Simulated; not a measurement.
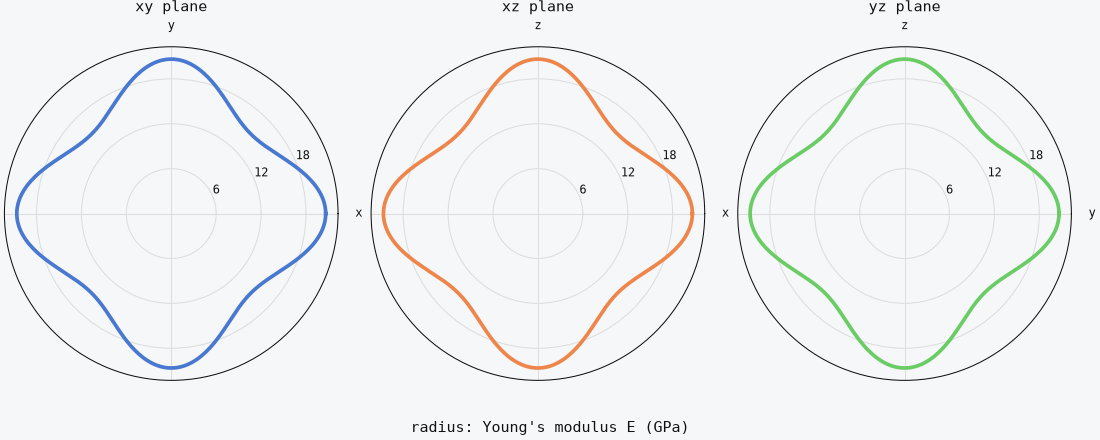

Method: plane-wave DFT, no spin polarisation; elastic constants in Voigt order on the axes of the given cell. Level: PBEsol.

k mesh 5×5×5; occupations fixed; potentials built-in PAW; wave cutoff 420 eV; density cutoff 1680 eV; program settings xc grid level 2, xc grid task forces.

Structure:
```yaml
crystal:
  lattice:
    - [4.56670, 0.00000, 0.00000]
    - [0.00000, 4.56670, 0.00000]
    - [0.00000, 0.00000, 4.56670]
  atoms:
    - { symbol: Cs, position: [0.00000, 0.00000, 0.00000] }
    - { symbol: I, position: [0.50000, 0.50000, 0.50000] }
```

Caption: Young's modulus as a function of direction in the xy, xz and yz planes for CsI, space group Pm-3m (No. 221).

Over all directions E runs from 13.8 to 20.6 GPa, a ratio of 1.50. E is 20.6 GPa along x, y and z alike, and 13.8 GPa along the body diagonal x + y + z. The Hill averages are K = 10.3 GPa and G = 6.6 GPa; K/G = 1.56.

Run time: the PBEsol elastic-constant run behind this (2 atoms in its input) took 4.7 s of wall time on 2 threads of Arm Neoverse V2, with a peak memory of 0.38 GiB. The host was shared, so the time is rough. The program was a development build.
